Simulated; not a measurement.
## Band-structure calculation of InSe

- system: InSe (slab, 4 atoms in the cell)
- method: DFT PBE+D3(BJ), scalar-relativistic, plane waves, PAW, no spin polarisation

The structure derives from a Materials Project entry. It belongs to a series of runs on one base structure; here: field of +0.20 V/A along the normal, atoms held. Figures and captions count atoms from 1; the log counts them from 0 in places.

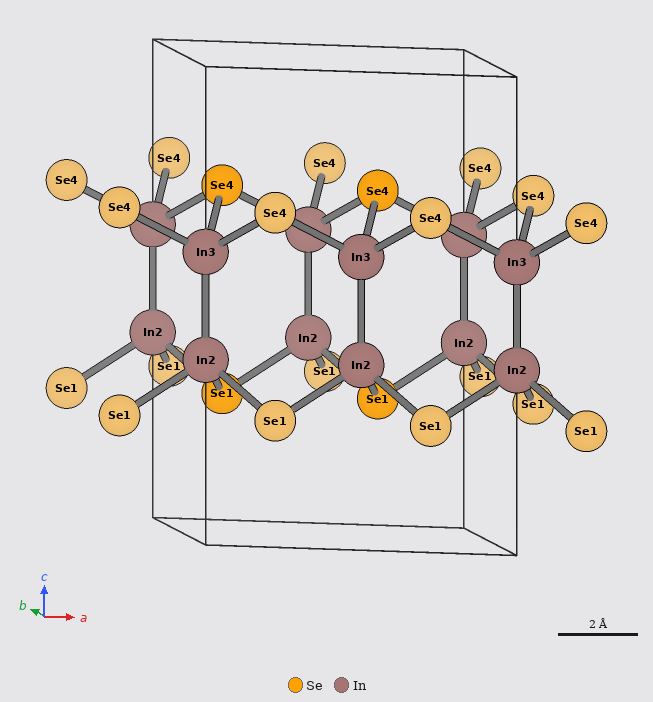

**Figure 1.** The structure (ball-and-stick view of the 2 × 1 repeat of the cell, with the vacuum cut short, seen slightly off an axis; neighbours outside the cell are drawn fainter; atoms are numbered from 1 in the order of the input). An atom can appear more than once, as a periodic image. Near neighbours in the periodic cell (some may lie outside the picture): Se has 3 In at 2.66 Å; In has 1 In at 2.79 Å and 3 Se at 2.66 Å.

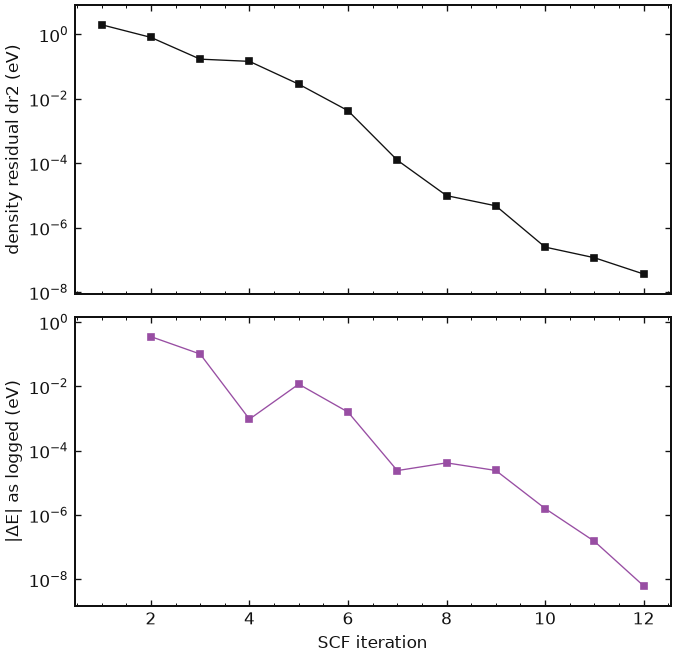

**Figure 2.** Convergence of the self-consistent field: density residual dr2 and size of the energy change against the SCF iteration. The residual falls at every step.

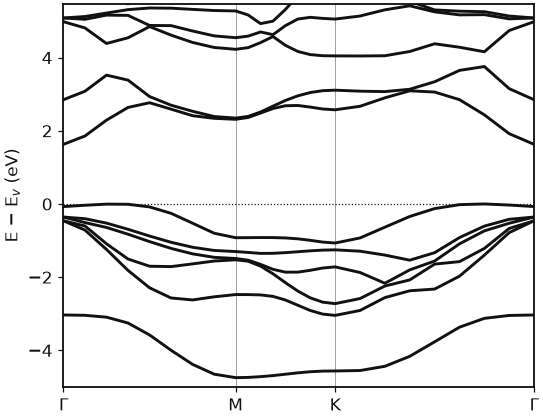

**Figure 3.** Band structure along Γ–M–K–Γ, with energies from the valence-band top. There is a gap of 1.63 eV on this path, indirect, from between K and Γ to Γ.

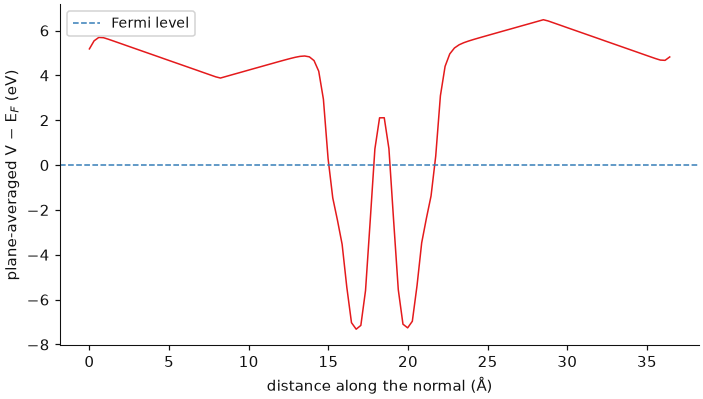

**Figure 4.** Plane average of the electrostatic potential energy of an electron across the cell, from the Fermi level.

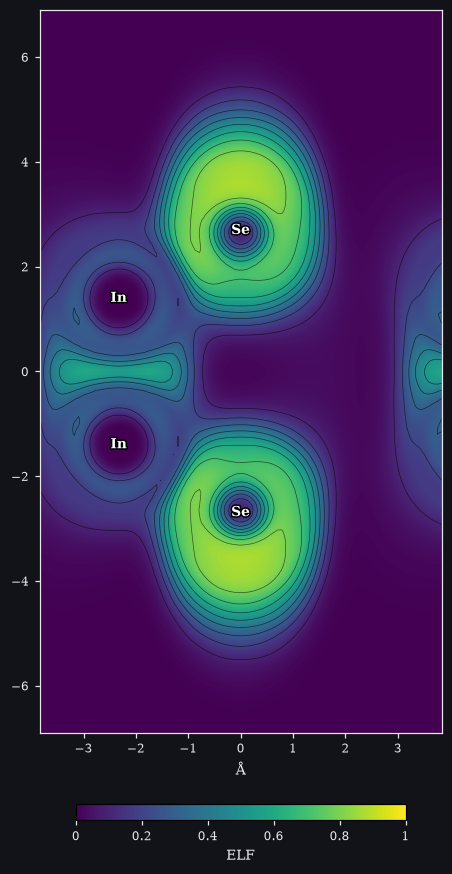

**Figure 5.** ELF on the (110) plane of the calculation cell, a cut from vacuum to vacuum. The section cuts through Se and In sites. In–Se (2.66 Å): the ELF is about 0.50 at the midpoint. In–In (2.79 Å): the ELF is about 0.55 at the midpoint. The plotted fields are those of the smooth pseudo-waves, so they aren't physical inside the PAW spheres.

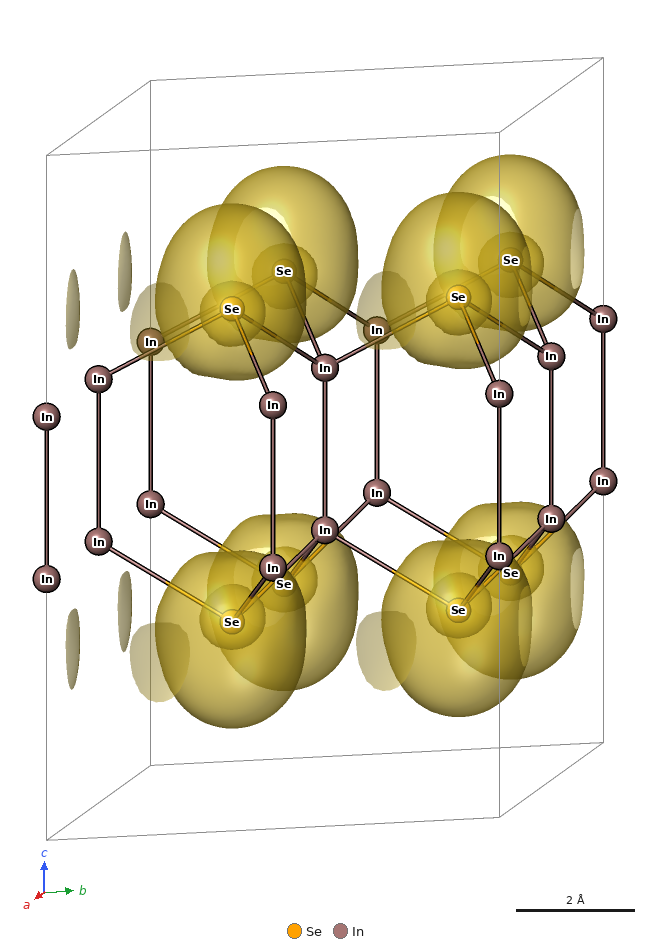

**Figure 6.** Isosurface of the electron localisation function at 0.65 (yellow), seen slightly off an axis. Core shells and regions of very low density are left out. Sticks mark near contacts. Along the contacts the grid gives the following. In–Se (2.66 Å): the ELF is about 0.50 at the midpoint. In–In (2.79 Å): the ELF is about 0.55 at the midpoint.

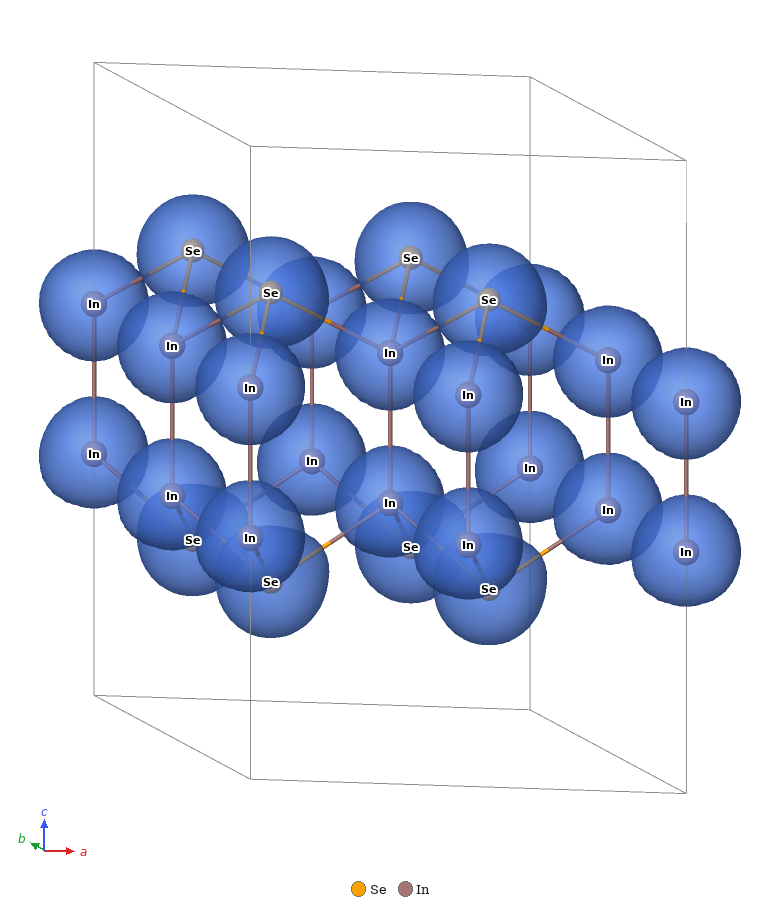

**Figure 7.** Isosurface of the valence charge density (pseudo) at 0.5 e/Å³ (blue), seen slightly off an axis. Sticks mark near contacts. At this value the density breaks into separate islands; it holds about 80 % of the electrons treated as valence (semicore included). It is pinched off along the In–Se (2.66 Å) and In–In (2.79 Å) contacts. On the grid the lowest density along these lines, outside the cores, is 0.38 e/Å³ (In–Se, 2.66 Å) and 0.34 e/Å³ (In–In, 2.79 Å).

The input that produced these results follows, with the program's output.

**Input file**
```yaml
crystal:
  lattice:
    - [4.0266320647, 0.0, 0.0]
    - [-2.0133160324, 3.4871656597, 0.0]
    - [0.0, 0.0, 36.7225669509]
  atoms:
    - { symbol: Se, position: [0.3333333333, 0.6666666667, 0.4266735062] }
    - { symbol: In, position: [0.0, 0.0, 0.4619505908] }
    - { symbol: In, position: [0.0, 0.0, 0.5380494092] }
    - { symbol: Se, position: [0.3333333333, 0.6666666667, 0.5733264938] }
  periodic: [true, true, false]
basis:
  ecutwfc: 420
kpoints:
  mp_grid: { grid: [12, 12, 1] }
  band_path:
    path:
      - [0, 0, 0]
      - [0.5, 0, 0]
      - [0.3333333333333, 0.3333333333333, 0]
      - [0, 0, 0]
    npoints: 8
hamiltonian:
  xc: pbe
  dispersion: d3bj
scf:
  occupations: { method: gaussian, width: 0.02 }
output:
  forces: true
  stress: true
  eigenvalues: true
  write_density: true
  write_potential: true
  elf: true
  volumetric_format: npy
efield:
  axis: 3
  amplitude: 0.2
```

Run as:
```bash
dft run input.yaml --threads 2 --pin off --max-ram 5120MiB --backend cpu --events-out ev --progress --plain --runs-dir out
```

**The program's output**
```
Engine: dft, x86_64-unknown-linux-gnu
Pseudopotentials: kind: paw
Pseudopotential: Se, paw, valence charge 16, recommended cutoff 420 eV (normal), Se.paw
Pseudopotential: In, paw, valence charge 13, recommended cutoff 420 eV (normal), In.paw
Functional definition: PBE
  parameter kappa = 0.804
  parameter beta = 0.06672455060314922
  exchange = pbe_x(kappa = kappa, mu = beta*pi^2/3)
  correlation = pbe_c(beta = beta)
Crystal: 4 atoms, lattice volume = 515.641 Å³
Basis set: ecut = 420 eV, 10107 PW (Γ), exchange–correlation on 54×54×500 points (8 copies of the dense FFT grid, shifted against one another)
Bands: 35, of which v1, the nominal top of the filled ones, is band 29 counted from 1 (28 counted from 0)
Symmetry: 6 space group operations
k-points: 19 of 144 (time reversal used)
Non-local potential: Se, projectors of the file, l = 0: 2, l = 1: 2, l = 2: 3, l = 3: 1
Non-local potential: In, projectors of the file, l = 0: 2, l = 1: 2, l = 2: 2, l = 3: 2
PAW form: soft (Blöchl's): semilocal exchange-correlation on the pseudo side does not see the compensation charge
PAW one-centre angular grid: Se, 590 points (default); XC on 64 Gauss nodes
PAW one-centre angular grid: In, 590 points (default); XC on 64 Gauss nodes
Initial density: superposition of atomic densities (neutral atoms: chi_scale 0, normalization atom, screened)
Initial wavefunctions: pseudopotential atomic-orbital guess
Functional: x = pbe(κ = 0.804, μ = 0.2195149727645171), c = pbe(β = 0.06672455060314922)
SCF iter   1: F=—  HF=-22137.294835 eV  |F-HF|=—  |Δ(HF+E_count)|=         —  Δρ=1.43e-2  dr2=2.00e0  ethr=3.10e-3  p=0.117 e·Å  V_vac-E_F(+/−)=6.87/4.43 eV  ⟨swp⟩=14.2  Hψ=3998  notcnv=0
efield: sawtooth ramp at fractional position 0.7772 (placed from the atoms, in the widest stretch of the axis that holds none; the zero of the levels goes with the place), width 0.4455; the density the first Hamiltonian is built on has a dipole p = 0.117 e·Å; `efield.dipole_correction` is off, so that where the cell repeats along the axis the dipole's images put a field D = 4.10e-2 V/Å through it; the planar-averaged density in the ramp window peaks in size at 9.0e-6 e/Å³
preconditioner: auto → Resta (q_TF=auto, 1.896 Å⁻¹)  ε∞=1.6  [insulator: Δε(μ)=1.716 eV  Ē_g=13.532 eV  σ=0.020 eV  W_gap=1.00  n_scr=64 (ndim 8)  ℏωp=10.1 eV  f_vac=0.749  D(μ)=0.00/eV (n_scr^D=0)  ε∞_Penn≈1.6  vacuum switching on, ρ_ref=1.3e-2 e/Å³]
SCF iter   2: F=—  HF=-22136.939904 eV  |F-HF|=—  |Δ(HF+E_count)|=   3.55e-1  Δρ=7.62e-3  dr2=8.11e-1  ethr=3.10e-3  p=0.103 e·Å  V_vac-E_F(+/−)=7.05/4.44 eV  ⟨swp⟩=4.4  Hψ=1368  notcnv=0  defer=24
SCF iter   3: F=—  HF=-22136.837854 eV  |F-HF|=—  |Δ(HF+E_count)|=   1.02e-1  Δρ=4.51e-3  dr2=1.71e-1  ethr=1.40e-3  p=0.128 e·Å  V_vac-E_F(+/−)=6.31/4.02 eV  ⟨swp⟩=3.6  Hψ=1137  notcnv=0  defer=23
SCF iter   4: F=—  HF=-22136.836892 eV  |F-HF|=—  |Δ(HF+E_count)|=   9.62e-4  Δρ=2.23e-3  dr2=1.46e-1  ethr=2.95e-4  p=0.077 e·Å  V_vac-E_F(+/−)=6.66/3.71 eV  ⟨swp⟩=3.8  Hψ=1153  notcnv=0  defer=24
SCF iter   5: F=—  HF=-22136.825088 eV  |F-HF|=—  |Δ(HF+E_count)|=   1.18e-2  Δρ=1.03e-3  dr2=2.86e-2  ethr=2.52e-4  p=0.130 e·Å  V_vac-E_F(+/−)=6.30/4.02 eV  ⟨swp⟩=3.4  Hψ=948  notcnv=0  defer=23
SCF iter   6: F=—  HF=-22136.823484 eV  |F-HF|=—  |Δ(HF+E_count)|=   1.60e-3  Δρ=4.66e-4  dr2=4.30e-3  ethr=4.94e-5  p=0.119 e·Å  V_vac-E_F(+/−)=6.34/3.92 eV  ⟨swp⟩=2.8  Hψ=904  notcnv=0  defer=23
SCF iter   7: F=—  HF=-22136.823460 eV  |F-HF|=—  |Δ(HF+E_count)|=   2.42e-5  Δρ=1.24e-4  dr2=1.25e-4  ethr=7.42e-6  p=0.113 e·Å  V_vac-E_F(+/−)=6.36/3.88 eV  ⟨swp⟩=2.6  Hψ=1120  notcnv=0  defer=23
SCF iter   8: F=—  HF=-22136.823502 eV  |F-HF|=—  |Δ(HF+E_count)|=   4.21e-5  Δρ=5.02e-5  dr2=9.91e-6  ethr=2.16e-7  p=0.113 e·Å  V_vac-E_F(+/−)=6.36/3.87 eV  ⟨swp⟩=2.5  Hψ=1198  notcnv=0  defer=23
SCF iter   9: F=—  HF=-22136.823526 eV  |F-HF|=—  |Δ(HF+E_count)|=   2.44e-5  Δρ=2.65e-5  dr2=4.78e-6  ethr=1.71e-8  p=0.113 e·Å  V_vac-E_F(+/−)=6.36/3.87 eV  ⟨swp⟩=3.0  Hψ=1491  notcnv=0  defer=23
SCF iter  10: F=—  HF=-22136.823525 eV  |F-HF|=—  |Δ(HF+E_count)|=   1.60e-6  Δρ=6.10e-6  dr2=2.50e-7  ethr=8.24e-9  p=0.113 e·Å  V_vac-E_F(+/−)=6.36/3.87 eV  ⟨swp⟩=2.4  Hψ=1163  notcnv=0  defer=23
SCF iter  11: F=—  HF=-22136.823524 eV  |F-HF|=—  |Δ(HF+E_count)|=   1.53e-7  Δρ=2.80e-6  dr2=1.17e-7  ethr=1.72e-10  p=0.113 e·Å  V_vac-E_F(+/−)=6.36/3.87 eV  ⟨swp⟩=24.7  Hψ=7289  notcnv=0
SCF iter  12: F=-22136.823524 eV  HF=-22136.823524 eV  |F-HF|=2.58e-8  |Δ(HF+E_count)|=   6.28e-9  Δρ=1.37e-6  dr2=3.65e-8  ethr=1.72e-10  p=0.113 e·Å  V_vac-E_F(+/−)=6.36/3.87 eV  ⟨swp⟩=12.0  Hψ=4693  notcnv=0
SCF 1 converged in 12 iterations: F = -22136.823524 eV  dr2 = 3.65e-8
  greatest PAW one-centre occupation: 1.000 electrons in one spin orbital (limit 2), on the Se atom at site 3 (counted from 0), in its partial waves of l = 2
NSCF: frozen V_eff on 25 k-points
efield: sawtooth ramp at fractional position 0.7772 (kept from the solve that this one continues, or follows in the run), width 0.4455; the density the first Hamiltonian is built on has a dipole p = 0.113 e·Å; `efield.dipole_correction` is off, so that where the cell repeats along the axis the dipole's images put a field D = 3.97e-2 V/Å through it; the planar-averaged density in the ramp window peaks in size at 8.0e-6 e/Å³
WARN: The output density's exchange-correlation potential varies sharply where the density is thin. Do not read a vacuum level from v_tot or v_xc, or from such a field of the output density. On a cell that repeats whose density bears no net charge and no dipole along the vacuum's axis use v_es (v_loc + v_h of the components); under efield.dipole_correction with no amplitude use v_es + v_field, which holds any external_charges[].barrier, or the levels of the report's work_function block, which leave it out; under a non-zero efield.amplitude the vacuum is tilted and has no level; on a cell that repeats and bears such a dipole with no correction it is tilted too, and efield.dipole_correction with no amplitude gives each side of its ramp a level where efield: is served; in a cell that repeats whose density bears a net charge (total_charge, or a fill off its count) it is curved and has none; of a slab under crystal.periodic whose density bears no net charge use v_es, which has a level on each side, short of where the two are joined; of another it falls or rises all the way out and has none; of a slab beside external_charges read slab_vacuum_level instead, which it has where they leave it neutral. The grid or the basis barely resolves most such structure, and the values can differ between equally converged runs; as a rule a tighter scf.convergence.dr2_threshold does not remove it. Where the density itself ripples (under the LDA too) a higher basis.ecutwfc lessens it. The files hold the spikes' plane waves up to the density's cutoff. Files: v_tot_of_output_density and the like, and their columns of v_z.tsv (output.write_potential); v_xc_of_output_density and the like, and their columns of v_comp_z.tsv (output.write_potential_components). Measured: with its Gaussian average of σ = 0.25 Å subtracted twice, the exchange-correlation potential is over 0.1 eV at 3 of the grid points where the equally averaged density (valence and model cores) is under 1e-3 e/Å³, and 0.176 eV at the most among them, at an averaged density of 6.5e-10 e/Å³. See output.write_potential in the manual, Limitations
SCF converged after 12 iterations
Free energy (F): -22136.823524 eV
Harris-Foulkes:  -22136.823524 eV  (|F-HF|=2.58e-8)
Internal energy: -22136.823524 eV  (E = F + TS)
E sigma→0 (E₀):  -22136.823524 eV
Fermi energy:    -5.181054 eV
Dipole field:    D = 0.039615 V/Å  (p = 0.112887 e·Å, saw-weighted)
Work function:   not extracted (applied field tilts the vacuum); planar V_es + V_field profile in the machine report
Levels:          The Fermi level and band energies are counted from a zero that moves with the ramp; work functions are not
--- Per-component energies (eV) ---
  E_band       = -1634.805331
  E_kinetic    = 721.800414
  E_local      = -150696.930609  (includes V_loc(G=0)·N_el)
  E_nonlocal   = -457.049406
  E_hartree    = 74680.278405
  E_xc         = -638.185341
  E_vxc        = -393.745508  (∫ρ·V_xc dr)
  E_paw        = -12132.831213  (= ΣΔE_a)
  E_vpaw       = -169.435724  (= ΣTr[D̂ρ^β])
  E_aug_tail   = -0.001150  (compensation charges beyond the density's cutoff)
  E_efield     = -0.022577  (sawtooth field / dipole correction)
  E_vefield    = -0.022577  (∫n·V_field dr)
  E_ewald      = 66387.003808
  E_disp       = -0.885855  (pairwise vdW)
  E_smearing   = -0.000000  (= −TS)
  E_closure    = -0.000000  (closes the sum)
  Σ components = -22136.823524   (vs F -22136.823524, Δ=0.00e0)
--- Forces (eV/Å), atoms counted from 1 ---
  atom   1  Se     0.00000000     0.00000000    -0.03518775
  atom   2  In     0.00000000    -0.00000000     0.03317659
  atom   3  In     0.00000000    -0.00000000     0.03443264
  atom   4  Se    -0.00000000     0.00000000    -0.03240579
  max |Σ_I F_I| component: 1.57e-5 eV/Å
--- 2D stress c σ (N/m, compression-positive) ---
        0.011010       0.000000       0.000000
       -0.000000       0.011010       0.000000
        0.000000       0.000000       0.000000
  P = ½ c Tr σ = 0.0110 N/m
--- Band table (eV; the first three rows and the last of 19) ---
  k-point 0: bands = ["-52.6550", "-52.6550", "-52.6256", "-52.6256", "-52.6146", "-52.6033", "-52.6033", "-52.5754", "-52.5754", "-52.5649", "-20.0049", "-19.8226", "-19.8226", "-19.7459", "-19.7459", "-19.7182", "-19.7182", "-19.5512", "-19.5512", "-19.5205", "-18.5069", "-18.3604", "-11.3358", "-9.0301", "-6.4562", "-6.4562", "-6.3544", "-6.3544", "-6.0681", "-4.3669", "-3.1477", "-1.0154", "-0.9144", "-0.9144", "-0.2904"]
  k-point 1: bands = ["-52.6550", "-52.6550", "-52.6256", "-52.6256", "-52.6146", "-52.6033", "-52.6032", "-52.5754", "-52.5754", "-52.5649", "-20.0043", "-19.8464", "-19.8214", "-19.7637", "-19.7423", "-19.7283", "-19.7139", "-19.5713", "-19.5518", "-19.4938", "-18.4369", "-18.2939", "-11.2992", "-9.0490", "-6.8703", "-6.7515", "-6.5410", "-6.4318", "-6.0193", "-3.9996", "-2.7651", "-1.3361", "-0.9198", "-0.8460", "-0.2338"]
  k-point 2: bands = ["-52.6550", "-52.6549", "-52.6256", "-52.6256", "-52.6146", "-52.6033", "-52.6032", "-52.5754", "-52.5754", "-52.5649", "-20.0065", "-19.8995", "-19.8222", "-19.8190", "-19.7375", "-19.7316", "-19.7015", "-19.5894", "-19.5534", "-19.4600", "-18.2474", "-18.1127", "-11.2121", "-9.1791", "-7.6261", "-7.3828", "-6.7576", "-6.6293", "-5.9985", "-3.4541", "-2.4841", "-1.5827", "-0.7850", "-0.7135", "-0.5330"]
  k-point 18: bands = ["-52.6548", "-52.6548", "-52.6257", "-52.6256", "-52.6144", "-52.6031", "-52.6031", "-52.5754", "-52.5754", "-52.5647", "-20.1160", "-20.0115", "-19.9472", "-19.8415", "-19.7310", "-19.7040", "-19.6664", "-19.5857", "-19.5836", "-19.3856", "-17.2445", "-17.1555", "-11.3520", "-10.5602", "-9.0415", "-8.7200", "-7.7159", "-7.2503", "-7.0643", "-3.4228", "-2.8866", "-1.9503", "-0.9438", "0.4241", "1.4690"]
```

**Key numbers**

```csv
quantity,value
outcome,converged
electrons treated,58
free energy,−22136.8235 eV
Fermi energy,−5.181 eV
gap on the k-point mesh,1.63 eV
gap on the band path,1.63 eV
largest force (length of the vector),0.035 eV/Å
hardware,"2 threads of Intel Xeon @ 2.50GHz (Skylake/Cascade Lake), 32 GiB of memory available, shared host"
wall time,32 s (CPU time 63 s)
peak memory,0.84 GiB
```

Warnings of the run: the exchange-correlation potential is rough where the density is thin.
